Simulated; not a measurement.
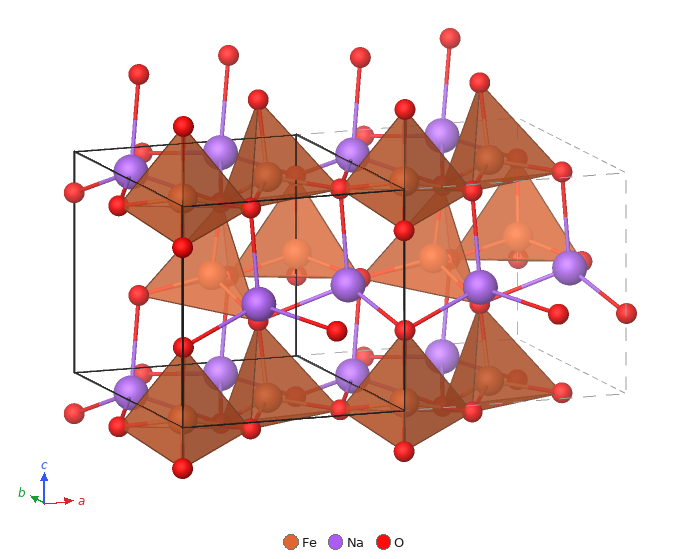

The image is a polyhedral drawing of a crystal, viewed slightly off an axis. The conventional unit cell (solid box) is repeated to 2×1×1 cells. Some atoms of the next cells are drawn as well.

Lattice: a = 5.74 Å, b = 7.23 Å, c = 5.45 Å, α = 90.00°, β = 90.00°, γ = 90.00°.

Counted as bonded: Fe–O up to 2.37 Å, Na–O up to 2.90 Å (cut-off distances).

The composition is NaFeO$_{2}$.

> Which of the 230 space groups is it?

Pna2_1 (No. 33), with Fe on 4a, Na on 4a, O on 4a and O on 4a.

> What are the neighbours of O?

Each O has two Fe and two Na in a distorted tetrahedral arrangement (about 1.9 Å to Fe, 2.2 to 2.5 Å to Na).

> Describe the environment of the Fe atoms.

Four O in a tetrahedral arrangement at about 1.9 Å.

> How do the bonded atoms link up through the crystal?

The bonds build a three-dimensional framework.

> Name the polyhedra and say how they connect.

The polyhedra are FeO4 tetrahedra; they share corners.

About the cell: it is a structure as deposited in the Crystallography Open Database, scaled to 103.9 % of the listed volume, and it is unrelaxed. It was run through an electronic-structure code as a DFT input.

At this level of theory the cell isn't at rest (force components up to 0.7 eV/Å), so its distances can differ from those at equilibrium, the more so the softer the solid.

The run behind this (16 atoms in its input) needed 2.5 min (wall time) on 2 threads (processor not recorded). The program was a development build.
